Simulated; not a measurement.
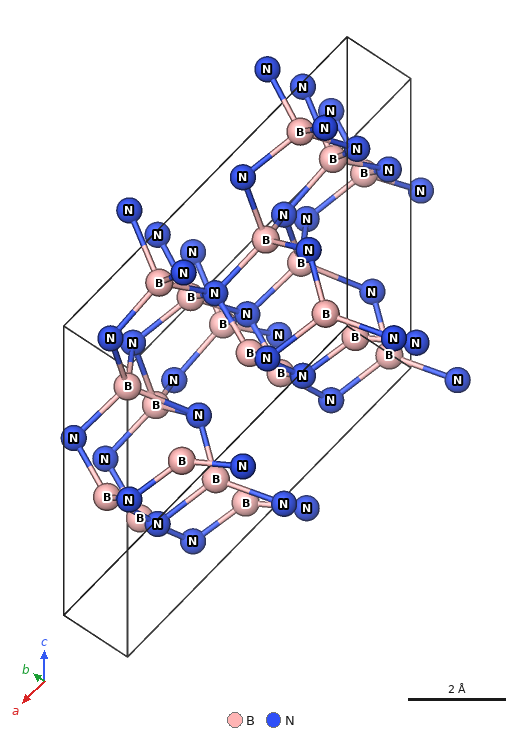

Crystal structure, ball-and-stick style, seen from a general direction. The conventional unit cell is outlined; an atom on or near a face, edge or corner is repeated at each equivalent position. A few atoms beyond the faces are included. Cell: a = 8.449 Å, b = 5.109 Å, c = 6.118 Å, α = 90.00°, β = 133.67°, γ = 90.00°.

Give a description of the structure.

Formula: B$_{8}$N$_{7}$. The lattice is base-centred monoclinic and the space group Cm (No. 8). With Z = 2, the cell contains 16 B, 14 N. The numbers of neighbours within bonding distance are B 2 to 4 (mean 3.4) and N 3 to 4 (mean 3.9).

The initial geometry was a structure listed in the Materials Project. Later steps of the study changed the cell or its atoms. The atoms were relaxed in a fixed cell with DFT PBE, scalar-relativistic, plane waves, PAW.

At this level of theory the cell isn't at rest (compressed, at 36 GPa), so its distances can differ from those at equilibrium, the more so the softer the solid.

Cost: the PBE relaxation behind this (15 atoms in its input) took 82 s of wall time on 4 threads of Arm Neoverse V1, with a peak memory of 0.54 GiB. The host was shared with other jobs. The program was a development build.
